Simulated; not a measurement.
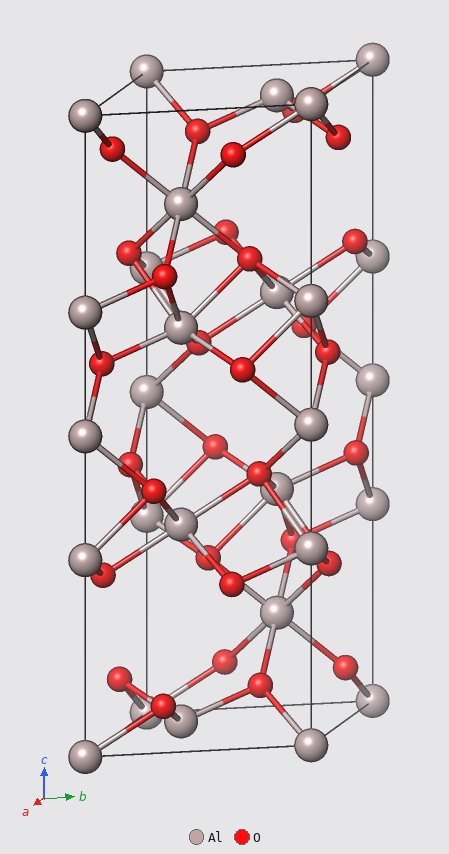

A ball-and-stick rendering, viewed slightly off an axis. The lines enclose the conventional unit cell; boundary atoms appear with their images. Cell: a = 4.85 Å, b = 4.85 Å, c = 13.57 Å, α = 90.00°, β = 90.00°, γ = 120.00°.

Provenance: a structure listed in the Materials Project. Earlier steps of the study, as a rule a relaxation of our own, may have changed the cell and positions, so they can lie some per cent off the listed ones. It was run through an electronic-structure code as a DFT input.

Describe the crystal.

Formula: Al₂O₃. The lattice is rhombohedral (trigonal R) and the space group R-3 (No. 148). With Z = 6, the cell contains 12 Al, 18 O. Al is linked to six O at about 1.8 to 2.0 Å. Each O atom is coordinated by four Al at about 1.8 to 2.0 Å. Some metal-metal contacts may not be counted. The bonds build a three-dimensional framework.

Computational set-up: unnamed code, DFT PBE, scalar-relativistic, plane waves, PAW, E_cut = 420 eV, k-points about 0.26 Å⁻¹ apart, Gaussian smearing of 0.02 eV, no spin polarisation.

What is the electronic character?

An insulator at this level, with a gap of 5.66 eV, indirect.

Give the Bader charge of each element.

Al +2.54 e; O -1.70 e.

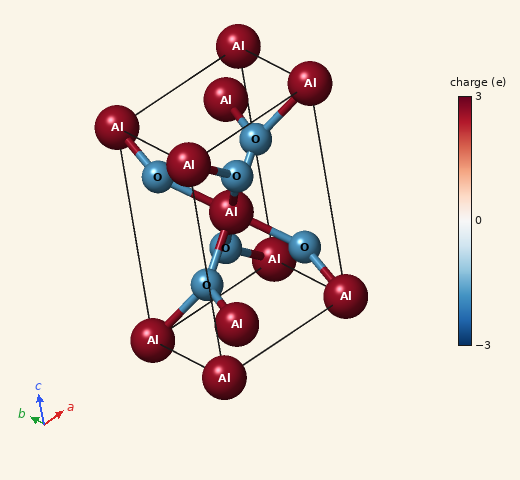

The atoms coloured by those charges. The run's cell of 10 atoms is drawn in a reduced setting, so axes and origin can differ from the first picture.

Does the calculation find this structure at rest?

Yes. The largest force is 0.01 eV/Å. The pressure is 0.0 GPa, close to zero.

Run time: the PBE single point behind this (10 atoms in its input) needed 5.4 min of wall time on one thread of Intel Xeon at 2.5 GHz (Skylake/Cascade Lake), with a peak memory of 0.56 GiB. The command was `dft run input.yaml --threads 1 --pin off --max-ram 2560MiB --backend cpu --events-out ev --progress --plain --runs-dir out`. The host was shared, and the program was a development build.
